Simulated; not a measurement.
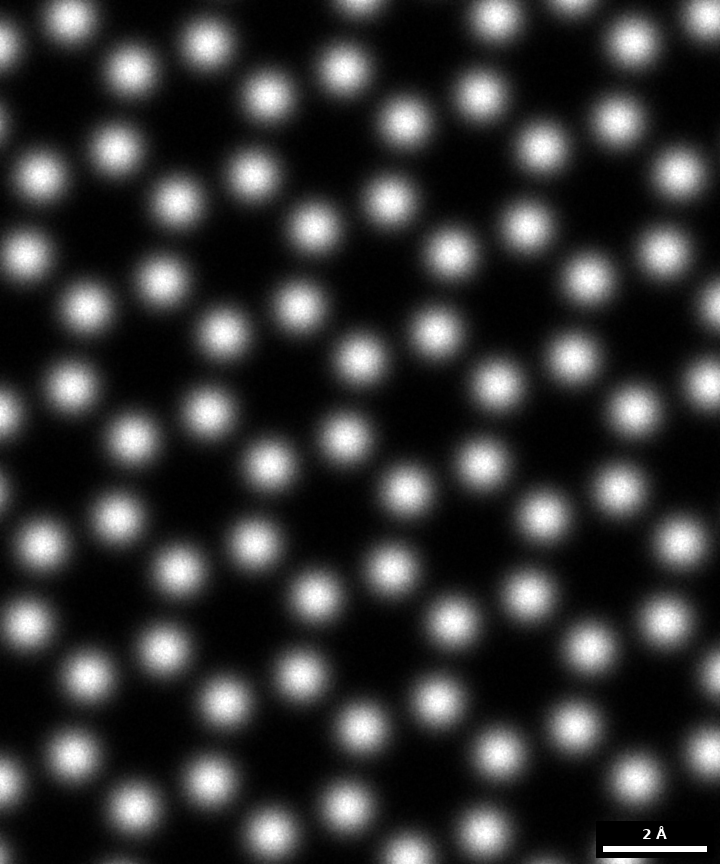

An image along [001] of one of the structures below (computed or model cells, partly hypothetical, each in its standard cell). The image is simulated as a sum over atoms of Z^1.7, blurred by a 0.74 Å probe (no channelling). Shot noise was added.

A. Mo
Space group Pm-3m (No. 221). a = 2.575 Å, b = 2.575 Å, c = 2.575 Å, α = 90.00°, β = 90.00°, γ = 90.00°
```tsv
atom	site	symmetry	x	y	z
Mo	1a	m-3m	0.0000	0.0000	0.0000
```

B. Si
Space group P6_3/mmc (No. 194). a = 2.710 Å, b = 2.710 Å, c = 4.567 Å, α = 90.00°, β = 90.00°, γ = 120.00°
| atom | site | symmetry | x | y | z |
| --- | --- | --- | --- | --- | --- |
| Si | 2c | -6m2 | 0.3333 | 0.6667 | 0.2500 |

C. Pt
Space group Im-3m (No. 229). a = 3.164 Å, b = 3.164 Å, c = 3.164 Å, α = 90.00°, β = 90.00°, γ = 90.00°
```tsv
atom	site	symmetry	x	y	z
Pt	2a	m-3m	0.0000	0.0000	0.0000
```

D. Si
Space group Fd-3m:1 (No. 227). a = 5.445 Å, b = 5.445 Å, c = 5.445 Å, α = 90.00°, β = 90.00°, γ = 90.00°
| atom | site | symmetry | x | y | z |
| --- | --- | --- | --- | --- | --- |
| Si | 8a | -43m | 0.0000 | 0.0000 | 0.0000 |

Which of them gives this image?

Answer. B, Si. Along [001] the projected cells are A 2.57 × 2.57 Å, 90°; B 2.71 × 2.71 Å, 120°; C 2.24 × 2.24 Å, 90°; D 1.93 × 1.93 Å, 90°. The image repeats as B does.

Structure B: coordinates from a relaxation with the program, DFT, revPBE, plane waves (420 eV) with PAW, scalar-relativistic; the starting structure was generated, so it need not be a known form of this composition.

Cost: 4 timed runs behind this took 1.9 to 8.7 s of wall time each, on 2 to 4 threads of Arm Neoverse V2 (where recorded). Among them: revPBE relaxation (2 atoms), 4.4 s on 2 threads; PBE relaxation, 8.7 s on 2 threads. Launch command of the longest: `dft run input.yaml --threads 2 --pin off --max-ram 6144MiB --backend cpu --events-out ev --progress --plain --runs-dir out`. Each time covers all that its run computed. Some hosts were shared, and the program was a development build.
